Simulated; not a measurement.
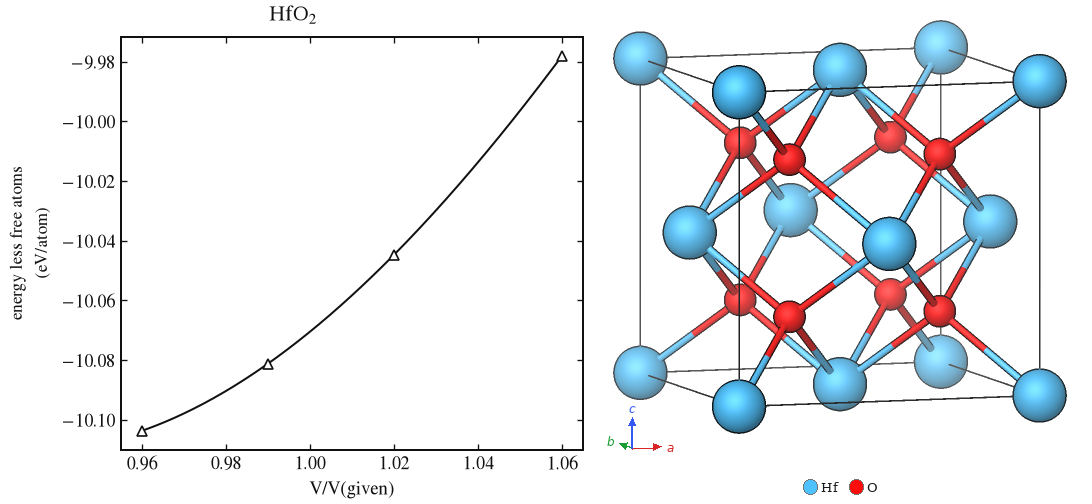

The figure shows the energy less free atoms against V/V(given) for HfO₂, space group Fm-3m (No. 225). The conventional cell is drawn beside the plot.

Cell as given: a = 3.617 Å, b = 3.617 Å, c = 3.617 Å, α = 60.00°, β = 60.00°, γ = 60.00°; 3 atoms.

How it was computed, with an electronic-structure code: periodic Kohn-Sham DFT of a crystal at fixed atoms, scaled to the stated factor times the given cell, energy less spherical unpolarised free atoms. Level: LDA.

method all-electron LAPW; relativity scalar; k mesh 8×8×8; occupations Fermi–Dirac; smearing width 0.01 eV; basis error target 1 (meV/atom); nucleus Gaussian.

V(given) is 11.15 Å³/atom.

What does the energy less free atoms do across the range?

Answer. It rises from −10.1037 eV/atom at V/V(given) 0.96 to −9.9780 eV/atom at 1.06.

Caveats: no spin-orbit coupling on heavy atoms; the volumes run don't bracket the minimum of the energy, so any equilibrium value is extrapolated.

Time and hardware: 4 timed runs behind this (inputs of 3 atoms) took 22 to 25 s of wall time each, on one thread of Arm Neoverse V1. The hosts were shared with other jobs. The program was a development build.
